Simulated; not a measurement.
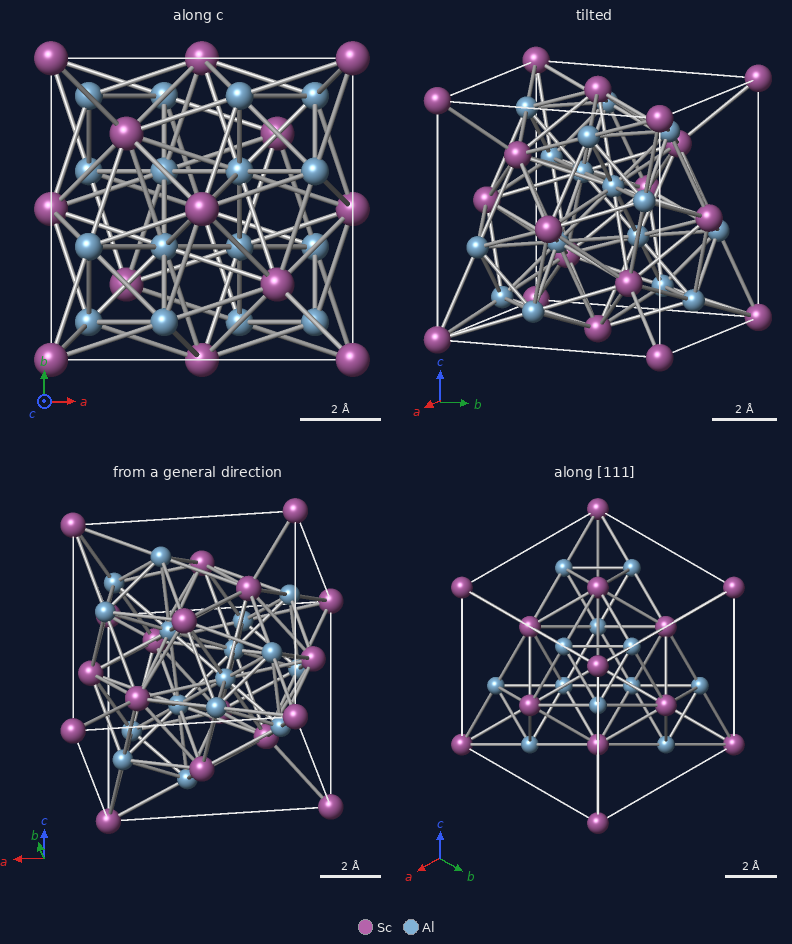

Crystal structure, ball-and-stick style, seen along the c axis, slightly off an axis, from a general direction and along [111]. Lines trace the edges of the conventional unit cell.

Sticks join Al–Al up to 2.95 Å, Al–Sc up to 3.54 Å, Sc–Sc up to 3.62 Å (cut-off distances).

Which compound is drawn?

ScAl$_{2}$. The cell holds 8 Sc, 16 Al, counting shared atoms by their share.

To which structure type does it belong?

Cubic Laves phase (C15, MgCu₂ type).

How many neighbours does Al have, and of what kind?

Six Sc and six Al (about 3.2 Å to Sc, 2.7 Å to Al).

The structure was taken from a structure listed in the Materials Project. The picture shows the end point of a geometry optimisation with DFT PBE, scalar-relativistic, plane waves, PAW.

Time and hardware: the PBE cell relaxation behind this (6 atoms in its input) took 3.6 s on one thread of Arm Neoverse V1, with a peak memory of 0.37 GiB. The host was shared, so the time is rough. The program was a development build.
